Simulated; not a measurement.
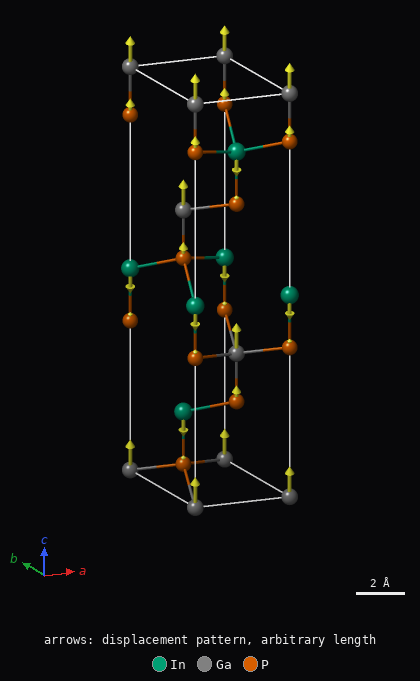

One vibrational mode of a crystal of InGaP2 at the zone centre. The yellow arrows give the relative displacements of the atoms. A ball-and-stick model of the conventional cell (3 times the calculation's cell), seen from a free direction. Lengths and directions refer to the drawn axes.

All numbers below come from an electronic-structure code, DFT PBEsol, scalar-relativistic, plane waves, PAW. (plane-wave cutoff 420 eV; k-point mesh 12 × 12 × 12; occupations gaussian; smearing width 0.05 eV; no spin polarisation)

Frequencies are those without the non-analytic (LO–TO) term.

> Give the symmetry, activity and frequency of this mode.

This is the A₁ mode at 5.60 THz, optical level 2 of 6, counted from below, infrared- and Raman-active by symmetry. All motion is along c; the kinetic energy is shared as Ga 49 %, In 47 %, P 4 %.

Timing: the PBEsol phonon run behind this took 14 min of wall time on 2 threads of Intel Xeon at 2.5 GHz (Skylake/Cascade Lake), with a peak memory of 1.2 GiB. The host was shared, and the program was a development build.
